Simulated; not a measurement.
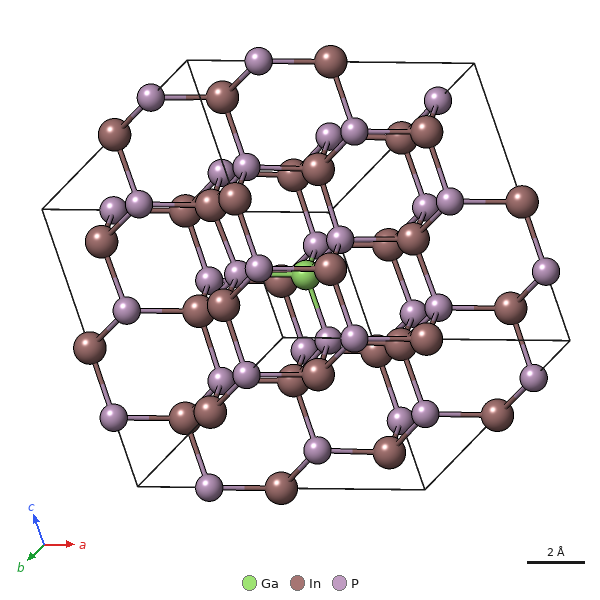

The crystal in a ball-and-stick representation, seen from a general direction. The outline marks the supercell. The host is InP, in a cell of 32 sites, and the cell is neutral.

Question: Describe the defect.

Answer: Gallium on an indium site (a substitutional impurity). It is bonded to four P in a tetrahedral arrangement at about 2.4 Å.

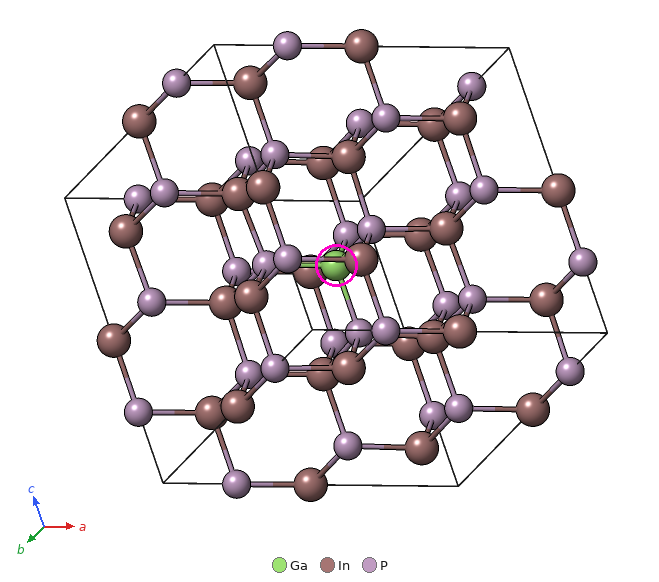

The same cell with a ring at the defect's site.

The atoms were relaxed in the host's cell with DFT PBE, scalar-relativistic, plane waves, PAW.

A run of the PBE relaxation behind this (32 atoms in its input) needed 68 s on 4 threads of Arm Neoverse V1, with a peak memory of 1.8 GiB. The machine was shared, so the time is rough. The program was a development build.
